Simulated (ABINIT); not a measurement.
Consider TlCl.

```xyz
4
Lattice="0.0000 -3.2196 -3.2196 6.4391 0.0000 0.0000 0.0000 -3.2196 3.2196" Properties=species:S:1:pos:R:3 pbc="T T T"
Tl    0.0000   -3.2184   -0.0012
Tl    3.2196   -3.2184    3.2184
Cl    0.0020   -6.4287   -0.0080
Cl    3.2215   -3.2092   -0.0080
```

Space group Imm2 (the symbol depends on the tolerance); a cell that goes back to a database of computed crystals (as listed there, or changed since), not necessarily the ambient phase; spin-polarised.

The calculation used ABINIT, Kohn-Sham DFT of a periodic cell, PBE, JTH PAW PBE v2.0 sp.

**Predict the valence pseudo-density between the atoms.**

Tl–Cl (3.23 Å): the density is about 0.1 e/Å³ at the midpoint.

**Does the calculation give a band gap?**

It is gapped, with a Kohn–Sham gap of 2.4 eV at the computed k-points (the band edges may lie off the mesh, which would make the gap smaller).

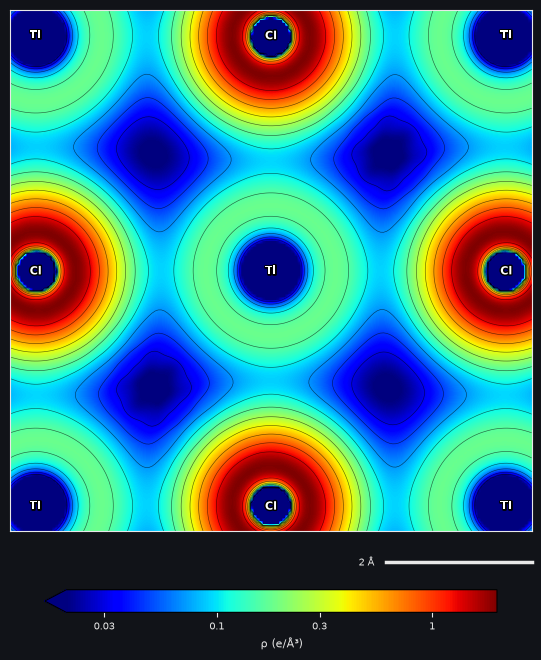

Computed valence pseudo-density on the (101̄) plane of the conventional cell. 

In a PAW calculation such maps are meaningful between the atoms, not at the nuclei.

Run time: the ABINIT run behind this (2 atoms in its input) needed 2 min on one thread of Arm Neoverse V1. Command: `abinit run.abi > log 2>&1`. The host was shared, so the time is rough.
